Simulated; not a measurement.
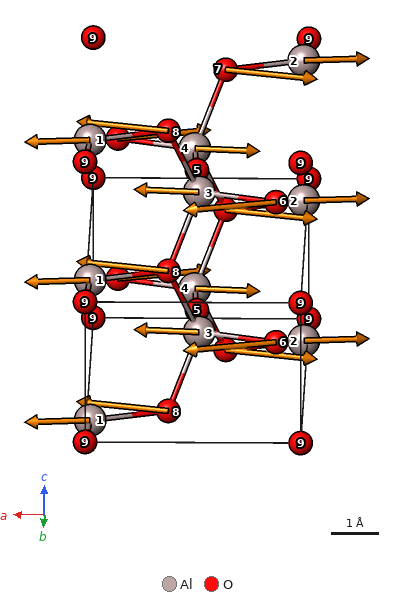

This is a relaxation of a crystal of Al2O3 (set up in Pnnm). The starting structure is drawn; orange arrows show the displacements (the part carried along by the change of the cell is left out), magnified 3 times.

A ball-and-stick model of the cell of the calculation, repeated 1 × 1 × 2 with one cell outlined, seen from a free direction.

The run lets cell and atoms move.

Method: Kohn-Sham DFT of a periodic cell, LDA, built-in PAW.

Input file:
```yaml
crystal:
  lattice:
    - [4.613777, 0.0, 0.0]
    - [0.0, 9.563279, 0.0]
    - [0.0, 0.0, 3.119862]
  atoms:
    - { symbol: Al, position: [0.982975, 0.824573, 0.0] }
    - { symbol: Al, position: [0.017025, 0.175427, 0.0] }
    - { symbol: Al, position: [0.482975, 0.675427, 0.5] }
    - { symbol: Al, position: [0.517025, 0.324573, 0.5] }
    - { symbol: O, position: [0.5, 0.5, 0.5] }
    - { symbol: O, position: [0.123635, 0.75305, 0.5] }
    - { symbol: O, position: [0.376365, 0.25305, 0.0] }
    - { symbol: O, position: [0.623635, 0.74695, 0.0] }
    - { symbol: O, position: [0.0, 0.0, 0.0] }
    - { symbol: O, position: [0.876365, 0.24695, 0.5] }
hamiltonian:
  xc: lda
  pseudopotentials: { kind: paw }
kpoints:
  mp_grid: { grid: [5, 3, 7] }
scf:
  occupations: { method: fermi_dirac, width: 0.05 }
output:
  forces: true
  stress: true
  eigenvalues: true
relax:
  f_tol: 0.01
  max_steps: 40
  cell: { stress_tol: 0.05 }
```

Run as
```bash
dft run input.yaml --threads 4 --pin off --max-ram 11264MiB --backend cpu --events-out ev --progress --plain --runs-dir out
```

**Atoms of which element are displaced furthest, and by how much?**

Oxygen: up to 0.70 Å, against 0.48 Å for aluminium.

**Describe the change and its energy.**

After 11 accepted moves (14 points after the start) the energy has fallen by 31.1 meV per atom. Largest force component: 0.2 eV/Å at the start, 0.0065 eV/Å at the end. Pressure: −6.51 GPa at the start and −0.02 GPa at the end. The line search rejected the trial step at point 8 of the run, counted from 0. At 2 points the geometry stayed and the basis and grid were re-selected for the new cell (energy shift of 1.9 meV per atom at most each time). The largest moves relative to the cell, 0.70 Å, are those of O atoms. By element the largest moves are O 0.70 Å, Al 0.48 Å. Cell: a 4.614 → 4.593 Å (−0.5 %), b 9.563 → 9.573 Å (+0.1 %), c 3.120 → 2.975 Å (−4.7 %). Volume −5.0 %. Among the contacts that change: Al–O 1.823 → 1.783 Å, Al–O 1.679 → 1.665 Å. Bond angles that change, for instance: O–Al–O 116.8° → 111.7°, Al–O–Al 118.6° → 123.4°, Al–O–Al 117.7° → 113.1°. The space group stays Pnnm (No. 58). Cost: 52 s on 4 threads of Arm Neoverse N1, on a shared host, peak memory 0.46 GiB.
